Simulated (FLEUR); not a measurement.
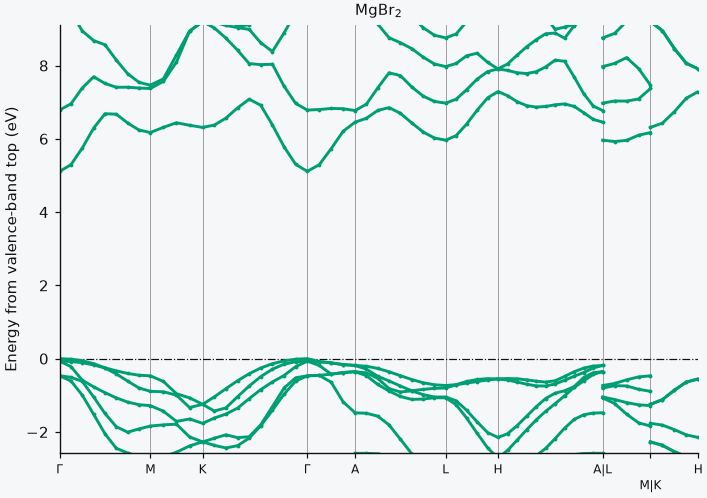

Band structure of CdI2-type MgBr$_{2}$, space group P-3m1, 3 atoms in the cell (a = 3.810 Å, c = 6.260 Å (hexagonal axes)). Method: r2SCAN, all-electron, no spin polarisation, no spin-orbit coupling, 8×8×5 k mesh, Fermi-Dirac smearing of 0.05 eV (FLEUR MaX-R8.1 (later development tree)). Energies are counted from the top of the valence band.

An insulator. The gap along this path is 5.11 eV and direct: both edges lie at Γ. The top valence level at Γ is a single band, not degenerate (spin aside). The next level lies only 0.07 eV lower. The top valence band spans 1.2 eV and the lowest conduction band 2.2 eV. The direct gaps are 6.64 eV at A, 7.84 eV at H and 6.64 eV at M.

The meta-GGA is that of a development version, with a GGA for the radial functions and cores and without core tails. The cell's inner coordinates are idealised or old. Spin-orbit coupling is left out, which matters for Br. LDA, GGA and most meta-GGA functionals understate gaps.

The r2SCAN band structure behind this (3 atoms in its input) needed 70 s of wall time on 4 MPI ranks of Arm Neoverse V1. The command was `inpgen -f crystal.txt -profile fastHighL; mpirun -n 4 fleur_MPI -pe_per_kpt 1; mpirun -n 4 fleur_MPI -pe_per_kpt 1 (bands)`. The host was shared with other jobs, which can slow a run.
